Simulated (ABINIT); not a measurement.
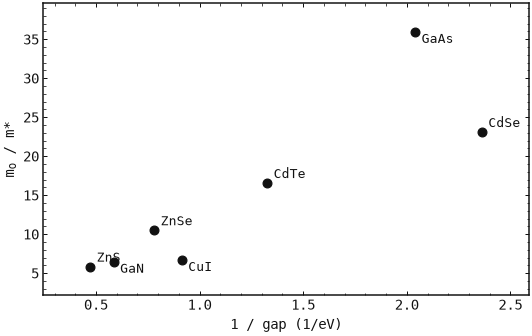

Inverse electron mass at the conduction-band bottom at Γ (harmonic mean of the principal masses, from density-functional perturbation theory in ABINIT) against the inverse direct gap on the same cell, functional and potentials, for zincblende compounds. No spin polarisation, no spin-orbit coupling; potentials: PseudoDojo NC SR LDA v0.4.1 standard, PseudoDojo NC SR PBE v0.4.1 standard, PseudoDojo NC SR PBEsol v0.4 stringent, PseudoDojo NC SR PBEsol v0.4.1 standard and SPMS NC PBE v1.0.

How does the electron mass follow the gap?

The two-band k·p rule m0/m* = 1 + Ep/Eg turns each pair into an energy Ep: CdSe 9.3, GaAs 17.1, CdTe 11.7, CuI 6.3, ZnSe 12.2, GaN 9.4 and ZnS 10.2 eV, with a median of 10.2 eV. Ep varies from compound to compound, so the gap fixes the mass only roughly.

```csv
compound,functional,a (Å),gap at Γ (eV),m*/m0
CdSe,PBEsol,6.141,0.423,0.043
GaAs,LDA,5.600,0.490,0.0278
CdTe,PBEsol,6.410,0.753,0.060
CuI,PBE,6.063,1.093,0.149
ZnSe,PBE,5.668,1.279,0.095
GaN,PBEsol,4.507,1.705,0.154
ZnS,PBE,5.404,2.113,0.171
```

This Ep is only what the two-band rule gives at this level of theory; tabulated Kane energies are larger. An understated gap makes such a mass too light. Spin-orbit coupling is left out, which matters for I, Te, Se and As. The usual form of CdSe is wurtzite, though both occur. The usual form of GaN is wurtzite.

Time and hardware: 14 timed runs behind this (inputs of 2 atoms) took 18 s to 3.5 min of wall time each (median 51 s), on 1 to 4 threads or MPI ranks of various AMD EPYC, Arm Neoverse and Intel Xeon processors. The hosts were shared, so the times are rough.
